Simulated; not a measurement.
# Run report: Al24N25, geometry relaxation (part 3 of 3)

Al24N25 (defect cell, 49 atoms in the cell); DFT PBE, scalar-relativistic, plane waves, PAW, spin-polarised; cutoff 420 eV, 2×2×2 k-mesh, Gaussian smearing of 0.05 eV, collinear spins. The structure derives from a Materials Project entry.

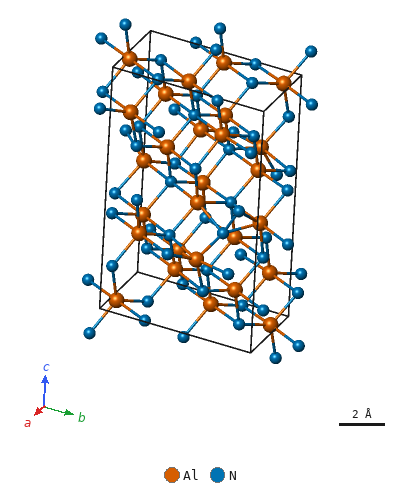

Figure 1. The geometry at step 9 of the log (ball-and-stick view of the cell of the calculation, seen slightly off an axis; bonded neighbours outside the cell are drawn too).

Output, continued:
```
--- Löwdin populations: 49 sites ---
  site symbol       q [e]    m [muB]
     0     Al      1.8774    -0.0006
     1     Al      1.8792    -0.0000
     2     Al      1.8773     0.0011
     3     Al      1.8810    -0.0004
     4     Al      1.8599     0.0094
     5     Al      1.8594     0.0088
     6     Al      1.8771     0.0011
     7     Al      1.8811    -0.0004
     8     Al      1.8791    -0.0001
     9     Al      1.8773    -0.0005
    10     Al      1.8824    -0.0001
    11     Al      1.8756    -0.0001
    12     Al      1.8744     0.0002
    13     Al      1.8596    -0.0005
    14     Al      1.8791     0.0003
    15     Al      1.8789     0.0010
    16     Al      1.8646    -0.0047
    17     Al      1.8691     0.0001
    18     Al      1.8789     0.0022
    19     Al      1.8791     0.0002
    20     Al      1.8744     0.0002
    21     Al      1.8600    -0.0005
    22     Al      1.8780     0.0009
    23     Al      1.8778     0.0009
    24      N      6.0519     0.0031
    25      N      6.0519     0.0074
    26      N      6.0472     0.0136
    27      N      6.0471     0.0030
    28      N      5.5895     0.3564
    29      N      6.0434     0.0007
    30      N      6.0473     0.0029
    31      N      6.0476     0.0121
    32      N      6.0518     0.0029
    33      N      6.0523     0.0069
    34      N      6.0447     0.0006
    35      N      6.0448     0.0006
    36      N      6.0399     0.0010
    37      N      6.0458     0.0016
    38      N      6.0288     0.0642
    39      N      6.0212     0.0105
    40      N      6.0335     0.0214
    41      N      6.0340     0.0201
    42      N      6.0312     0.0582
    43      N      6.0210     0.0113
    44      N      6.0460     0.0016
    45      N      6.0399     0.0010
    46      N      6.0440     0.0008
    47      N      6.0462     0.0010
    48      N      5.5868     0.3622
  spilling = 0.009550 (of n_electrons = 197.000000)
settings of this run that can trade accuracy for cost: output.eigenvalues: false. Do not mix this run's numbers with those of runs without the same settings; the input reference describes each key
```

Trajectory as extended XYZ (Å, eV, eV/Å), 4 of the 13 frames kept, from step=1 to step=13:
```
49
Lattice="-4.9682 2.8684 4.1876 4.9682 -2.8684 4.1876 4.9682 8.6051 -4.1876" Properties=species:S:1:pos:R:3:forces:R:3 step=1 energy=-22551.35666
Al    0.0576    1.9134    3.1522   -0.6828   0.3379  -0.1047
Al    5.0059   -0.9520    3.1686   -1.0675   0.0346  -0.0508
Al   -1.6018    4.7775    3.1820   -1.2532  -0.0233  -0.9557
Al    3.3350    1.9112    3.1467   -0.9285   0.0336   0.6306
Al    1.6769    4.7406   -1.0654   -0.5744   0.4841   0.6620
Al    1.6937    4.8086    3.1040   -0.7457  -1.0983  -0.0874
Al    4.9682    4.7806    3.1407   -0.0712  -0.0073  -0.0801
Al    4.9682    4.7806   -1.0469    0.0655   0.1989   0.0272
Al    3.3121    7.6490    3.1407    0.1561   0.1503  -0.0408
Al    3.3121    7.6490   -1.0469    0.1363   0.1765   0.0215
Al    1.6561   -0.9561    3.1407    0.0361   0.0125   0.0789
Al   -3.3121    1.9122    3.1407    0.0346   0.0238  -0.1186
Al    1.6561    0.9561    1.0469   -0.3292  -0.2180   0.1183
Al    1.6140    0.9999    5.2417    1.3945  -1.9276   0.6065
Al    0.0000    3.8245    1.0469   -0.0560  -0.1488   0.2206
Al   -0.0440    3.8841    5.2470    0.4046  -1.5270  -0.0849
Al    3.2754    3.8709    5.2265    1.6208  -1.1696   0.1887
Al    3.3121    3.8245    1.0469    0.0026   0.2786   0.1904
Al    6.6242    3.8245    1.0469    0.0116   0.8315  -0.1109
Al    1.6561    6.6929    1.0469   -0.0072  -0.0251  -0.1371
Al    4.9682    6.6929    1.0469    0.1190   0.1209  -0.0039
Al    0.0000    9.5613    1.0469    0.1111   0.1118  -0.0033
Al   -1.6561    0.9561    5.2345   -0.3528  -0.2690  -0.1494
Al    3.3121   -1.9122    5.2345    0.0073   0.2469   0.1459
N     0.0000    1.9123    1.0469    0.1396   0.0889   0.0390
N     0.0096    1.9076    5.2316   -3.0500  -1.4799   0.2712
N     3.3178    1.9281    5.2199    3.2910  -2.2061   0.6377
N     3.3121    1.9122    1.0469   -0.3638   0.3317  -0.0355
N     1.6302    4.7546    5.1880    0.5305   2.9882   0.5733
N     1.6561    4.7806    1.0469    0.0710   0.0198   0.0611
N     4.9682    4.7806    1.0469    0.1507  -0.1514  -0.1037
N     0.0000    7.6490    1.0469   -0.1886  -0.0019   0.0473
N     3.3121    7.6490    1.0469   -0.1506  -0.1695   0.0083
N     8.2803    4.7806    1.0469   -0.0825  -0.1708  -0.0504
N    -3.3121    1.9122    5.2345    0.0793  -0.0915  -0.1328
N     1.6561   -0.9561    5.2345   -0.0821   0.2224  -0.0243
N     1.6435    0.9361    3.1184    0.7255  -0.5206  -0.2718
N    -3.3808    3.8187    3.1341    1.8002  -0.0554   0.1865
N    -0.0109    3.8168    3.1673   -0.2977   0.8790  -0.8720
N     4.9696    0.9379    3.1549    0.2842   0.4937  -0.6039
N     3.3126    3.8420   -1.0221    0.1728  -0.3375  -0.3728
N     3.3189    3.8132    3.1310    0.8003   0.8142  -0.4970
N     1.6561    6.6929   -1.0469    0.0117  -0.6082  -0.4055
N     1.6561    6.6929    3.1407    0.0253   0.1491   0.0309
N     4.9682    6.6929    3.1407   -0.1165  -0.1357   0.0277
N     4.9682    6.6929   -1.0469   -0.0821  -0.1279  -0.0438
N     3.3121   -1.9122    3.1407    0.2189   0.0897  -0.1502
N    -1.6561    0.9561    3.1407    0.2155   0.0465   0.0149
N     1.6173    2.9052    4.8355   -2.1343   3.3057   0.7026
49
Lattice="-4.9682 2.8684 4.1876 4.9682 -2.8684 4.1876 4.9682 8.6051 -4.1876" Properties=species:S:1:pos:R:3:forces:R:3 step=5 energy=-22554.81246
Al   -0.0262    1.8978    3.2108   -0.0565  -0.1998   0.0142
Al    4.9224   -0.9884    3.0770    0.1883  -0.0784   0.0431
Al   -1.6646    4.7799    3.0821    0.3804  -0.0171   0.1848
Al    3.3052    1.9189    3.2069    0.2765   0.0044  -0.0942
Al    1.6616    4.7728   -1.0336    0.0809  -0.0118   0.3173
Al    1.6576    4.7307    3.1261    0.2057   0.3374  -0.4242
Al    4.9881    4.7902    3.1305    0.0954   0.0363  -0.0413
Al    4.9883    4.7903   -1.0496    0.0241   0.0138   0.0699
Al    3.3155    7.6368    3.1396   -0.0226  -0.0532   0.0856
Al    3.3155    7.6371   -1.0616   -0.0711  -0.0258  -0.0802
Al    1.6527   -0.9376    3.1661   -0.0471  -0.0273   0.0811
Al   -3.3173    1.9257    3.1094    0.0224  -0.0072  -0.0566
Al    1.6398    0.9530    1.0496   -0.1403   0.0753  -0.0366
Al    1.6776    1.0277    5.2545   -0.4376  -0.3539  -0.2113
Al    0.0732    3.7453    1.0402   -0.0026  -0.2264   0.0108
Al   -0.1726    3.7960    5.2652   -0.2644  -1.4413  -0.1529
Al    3.4562    3.7526    5.2569   -0.3055  -0.4511  -0.2551
Al    3.3434    3.8226    1.0454    0.1077  -0.0768  -0.0238
Al    6.6333    3.8971    1.0240   -0.0371  -0.5968   0.1142
Al    1.6707    6.6550    1.0503   -0.0047   0.0752  -0.0403
Al    4.9733    6.7156    1.0380   -0.0214  -0.0383   0.0062
Al    0.0010    9.5654    1.0406   -0.0725   0.0001   0.0094
Al   -1.7544    0.8875    5.2228   -0.2055  -0.1580   0.0276
Al    3.2999   -1.9058    5.2376    0.0358  -0.0465  -0.0521
N     0.0023    1.8758    1.0215   -0.0175  -0.0181   0.0124
N    -0.1688    1.7426    5.2324    0.7281   0.6610   0.0137
N     3.4810    1.8021    5.2216   -0.4993   0.1665  -0.0113
N     3.2487    1.9388    1.0312    0.1645   0.0269  -0.0364
N     1.7227    4.8446    5.2624    0.2758   2.4738   0.0922
N     1.6880    4.7531    1.0238   -0.0419  -0.0263   0.0711
N     4.9806    4.7982    1.0272   -0.1301   0.1426  -0.0014
N     0.0620    7.6492    1.0473    0.1136  -0.0044  -0.0440
N     3.2859    7.6006    1.0393   -0.0018   0.0037   0.0233
N     8.2879    4.7784    1.0398    0.0955   0.0671  -0.0127
N    -3.3406    1.9201    5.2183    0.0455   0.0774   0.0317
N     1.6511   -0.9293    5.2304   -0.0347   0.0172  -0.0276
N     1.6625    0.9738    3.1442   -0.1703   0.1135   0.2237
N    -3.2976    3.8397    3.1009   -0.3725   0.0818  -0.0532
N    -0.0075    3.8269    3.1436    0.0049  -0.1618   0.3274
N     4.9672    0.9529    3.0793    0.0238  -0.0707  -0.0887
N     3.3417    3.8274   -1.0890   -0.1095   0.0221   0.0614
N     3.3518    3.8435    3.1397   -0.0870  -0.1371   0.0478
N     1.6584    6.6728   -1.0886   -0.0029   0.0796   0.0991
N     1.6623    6.6571    3.1666   -0.0619  -0.1149  -0.1271
N     4.9691    6.6917    3.1307    0.0002   0.0357  -0.0016
N     4.9713    6.6975   -1.0528   -0.0080   0.0019  -0.0133
N     3.2655   -1.9410    3.1591   -0.0901   0.0035   0.0286
N    -1.6875    0.9332    3.1116   -0.1038   0.0174  -0.1063
N     1.5969    3.4704    5.1245    0.5519  -0.1908  -0.0043
49
Lattice="-4.9682 2.8684 4.1876 4.9682 -2.8684 4.1876 4.9682 8.6051 -4.1876" Properties=species:S:1:pos:R:3:forces:R:3 step=9 energy=-22555.68019
Al   -0.0247    1.8530    3.1217   -0.0182   0.0275  -0.0936
Al    4.9581   -0.9999    3.1185    0.0120  -0.0448   0.1087
Al   -1.6777    4.7327    3.0865    0.0176  -0.0596   0.0552
Al    3.3148    1.8827    3.1495    0.0146   0.0207  -0.0416
Al    1.7052    4.7898   -0.9892   -0.0604   0.0195   0.1874
Al    1.6402    4.6745    3.0562   -0.0671   0.0445  -0.1077
Al    4.9703    4.7750    3.1733   -0.0321   0.0051  -0.0441
Al    4.9655    4.7403   -1.0740    0.0522   0.0143   0.0437
Al    3.3068    7.6233    3.1481   -0.0116  -0.0210   0.0284
Al    3.3146    7.6460   -1.0440    0.0161  -0.0093  -0.0418
Al    1.6353   -0.9780    3.1320   -0.0080  -0.0225  -0.0025
Al   -3.3316    1.8888    3.1336   -0.0027   0.0193   0.0046
Al    1.6265    0.9170    1.0325   -0.0219   0.0486  -0.0162
Al    1.6421    0.9429    5.2095    0.0458  -0.0217   0.0383
Al   -0.0014    3.7579    1.0107    0.0347  -0.0303   0.1079
Al   -0.2133    3.6379    5.2175    0.1497   0.2001   0.0982
Al    3.3930    3.7499    5.2215    0.0103  -0.1230  -0.0624
Al    3.3473    3.7720    1.0333   -0.0039  -0.0390   0.0636
Al    6.6369    4.0252    1.0559    0.0750   0.0377  -0.1609
Al    1.6791    6.6669    1.0561    0.0151  -0.0030  -0.0174
Al    4.9526    6.6911    1.0448    0.0121  -0.0282  -0.0001
Al   -0.0264    9.5292    1.0539    0.0347   0.0356  -0.0129
Al   -1.7058    0.9009    5.2360   -0.0930  -0.0213   0.0324
Al    3.2955   -1.8966    5.2192    0.0474   0.0147  -0.0331
N    -0.0058    1.8657    1.0099    0.0016   0.0228  -0.0347
N    -0.0662    1.7897    5.2222   -0.0672  -0.0364  -0.0084
N     3.3470    1.8347    5.1972   -0.0461   0.0373  -0.0389
N     3.2672    1.8636    1.0415   -0.0825  -0.0238   0.0193
N     2.1893    5.1864    5.4588   -0.2757  -0.3184  -0.0547
N     1.6683    4.7355    1.0383   -0.0020   0.0072  -0.0185
N     4.9551    4.8004    1.0424    0.0186  -0.0265  -0.0176
N     0.0611    7.6070    1.0707   -0.0851   0.0215   0.0419
N     3.3107    7.6191    1.0719    0.0297   0.0027   0.0005
N     8.3115    4.8404    1.0469   -0.0157   0.0201   0.0118
N    -3.3331    1.8843    5.2298   -0.0209   0.0106   0.0018
N     1.6320   -0.9682    5.2254    0.0145  -0.0573  -0.0029
N     1.6423    0.9337    3.1311   -0.0132   0.0073   0.0560
N    -3.3271    3.7954    3.1152   -0.0144  -0.0052  -0.0537
N    -0.0687    3.7456    3.0593    0.0520  -0.0056  -0.1109
N     4.9966    0.9368    3.0995   -0.0021  -0.0108  -0.0803
N     3.3344    3.7484   -1.0171   -0.0226   0.0793  -0.0105
N     3.3579    3.7904    3.1015    0.0168   0.0310  -0.0560
N     1.6561    6.7335   -0.9843    0.0094  -0.0678   0.1023
N     1.6498    6.6177    3.1776    0.0108   0.0030  -0.0177
N     4.9534    6.6735    3.1600    0.0184  -0.0163  -0.0226
N     4.9491    6.6666   -1.0565   -0.0263  -0.0107   0.0145
N     3.2794   -1.9315    3.1388    0.0125   0.0105  -0.0665
N    -1.6866    0.9372    3.1274    0.0154  -0.0150   0.0878
N     1.5184    4.0582    4.9834    0.2573   0.2780   0.1239
49
Lattice="-4.9682 2.8684 4.1876 4.9682 -2.8684 4.1876 4.9682 8.6051 -4.1876" Properties=species:S:1:pos:R:3:forces:R:3 step=13 energy=-22555.70538
Al   -0.0277    1.8594    3.1290    0.0041  -0.0049   0.0072
Al    4.9595   -1.0029    3.1305   -0.0006  -0.0092  -0.0050
Al   -1.6744    4.7279    3.1037   -0.0046   0.0020   0.0039
Al    3.3103    1.8844    3.1531   -0.0075  -0.0039  -0.0005
Al    1.7020    4.7966   -0.9627    0.0162  -0.0027   0.0184
Al    1.6356    4.6767    3.0402   -0.0001  -0.0071  -0.0270
Al    4.9755    4.7697    3.1593    0.0029   0.0026  -0.0030
Al    4.9607    4.7407   -1.0752   -0.0045   0.0089   0.0041
Al    3.3163    7.6234    3.1355    0.0039   0.0048  -0.0049
Al    3.3131    7.6441   -1.0505    0.0082  -0.0029   0.0042
Al    1.6326   -0.9787    3.1332   -0.0011  -0.0025   0.0032
Al   -3.3288    1.8860    3.1323    0.0014  -0.0007  -0.0037
Al    1.6234    0.9159    1.0377   -0.0005  -0.0012   0.0009
Al    1.6407    0.9412    5.2165   -0.0054  -0.0071  -0.0018
Al   -0.0067    3.7589    1.0242    0.0083   0.0029   0.0008
Al   -0.1957    3.6493    5.2556   -0.0463  -0.0239  -0.0006
Al    3.3850    3.7471    5.2220    0.0241  -0.0146   0.0123
Al    3.3492    3.7674    1.0385    0.0026  -0.0008  -0.0061
Al    6.6474    4.0213    1.0132   -0.0130   0.0368   0.0032
Al    1.6772    6.6763    1.0534    0.0117  -0.0032  -0.0044
Al    4.9561    6.6862    1.0399   -0.0012   0.0015  -0.0025
Al   -0.0252    9.5276    1.0490    0.0044   0.0008   0.0038
Al   -1.7090    0.9035    5.2389   -0.0001  -0.0083   0.0008
Al    3.2993   -1.8973    5.2143   -0.0055   0.0099   0.0005
N    -0.0059    1.8670    0.9992    0.0051   0.0025  -0.0017
N    -0.0691    1.7953    5.2206    0.0013   0.0171   0.0036
N     3.3411    1.8372    5.1883    0.0037   0.0110  -0.0029
N     3.2654    1.8562    1.0380    0.0127  -0.0010   0.0036
N     2.1652    5.1835    5.4808    0.0041  -0.0100   0.0278
N     1.6667    4.7376    1.0390   -0.0022   0.0005   0.0008
N     4.9640    4.7934    1.0400    0.0033  -0.0018   0.0032
N     0.0481    7.6079    1.0778   -0.0026  -0.0102  -0.0006
N     3.3165    7.6206    1.0791   -0.0006  -0.0034   0.0039
N     8.3153    4.8408    1.0452   -0.0159  -0.0078  -0.0018
N    -3.3382    1.8845    5.2302   -0.0016  -0.0016  -0.0018
N     1.6365   -0.9741    5.2230   -0.0011   0.0045   0.0019
N     1.6370    0.9342    3.1315    0.0014   0.0060  -0.0022
N    -3.3264    3.7915    3.1084    0.0024   0.0040   0.0018
N    -0.0633    3.7481    3.0370   -0.0136  -0.0076   0.0070
N     4.9965    0.9389    3.0912    0.0041   0.0046   0.0054
N     3.3300    3.7480   -1.0100   -0.0019  -0.0008  -0.0122
N     3.3586    3.7935    3.0882   -0.0034  -0.0005   0.0136
N     1.6602    6.7316   -0.9590   -0.0020   0.0120  -0.0148
N     1.6539    6.6198    3.1752   -0.0007  -0.0027  -0.0043
N     4.9590    6.6678    3.1557   -0.0016  -0.0051   0.0135
N     4.9469    6.6656   -1.0522   -0.0020  -0.0020  -0.0077
N     3.2795   -1.9311    3.1329    0.0016   0.0009   0.0040
N    -1.6840    0.9354    3.1329   -0.0037   0.0007  -0.0053
N     1.5256    4.0682    4.9695    0.0158   0.0136  -0.0385
```

Key numbers:

```csv
quantity,value
outcome,converged
electrons treated,197
free energy,−22555.7054 eV
Fermi energy,9.666 eV
net moment of the cell,1.00 μB
integrated absolute moment,1.07 μB
final volume,477.40 Å³
largest force (length of the vector) at the end,0.052 eV/Å
wall time,4.9 min (CPU time 20 min)
peak memory,2.1 GiB
```

Remarks:

The k-point mesh may be coarse for a cell of this size, so the results may not be converged.

Hardware used: 4 threads of Arm Neoverse V1. The host was shared, and the program was a development build.
